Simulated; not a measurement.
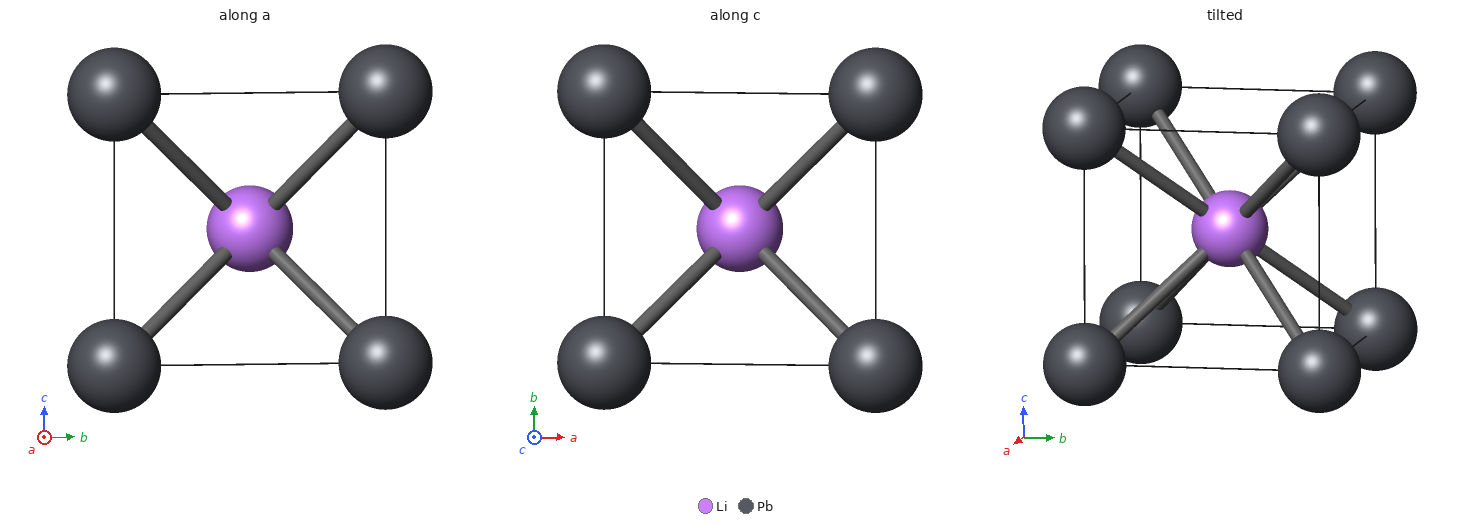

A ball-and-stick rendering, viewed along the a axis, along the c axis and slightly off an axis. The wireframe shows the unit cell.

Lattice parameters: a = 3.463 Å, b = 3.463 Å, c = 3.463 Å, α = 89.32°, β = 89.32°, γ = 90.68°.

Question: Work out the formula from the picture.

Answer: LiPb. The cell holds 1 Li, 1 Pb, counting shared atoms by their share.

Question: Give the coordination environment of Li.

Answer: Eight Pb in a cubic arrangement at about 3.0 Å.

Question: Does the bonding give isolated units, chains, sheets or a framework?

Answer: The bonds build a three-dimensional framework.

Question: From which higher-symmetry structure does this one deviate slightly?

Answer: Strictly the space group is R-3m (No. 166, within 0.01 Å). It is a distorted form of a primitive cubic structure, space group Pm-3m (No. 221) within 0.25 Å: caesium chloride (CsCl, B2) type.

Starting structure: a structure as deposited in the Crystallography Open Database. The cell was then strained or its atoms displaced on purpose. An electronic-structure calculation with the program was run on it.

Cost: the PBE single point behind this (2 atoms in its input) took 11 s (wall time) on one thread (processor not recorded). Command: `dft run input.yaml --threads 1 --pin off --max-ram 1331MiB --backend cpu --events-out ev --progress --plain --runs-dir out`. The program was a development build.
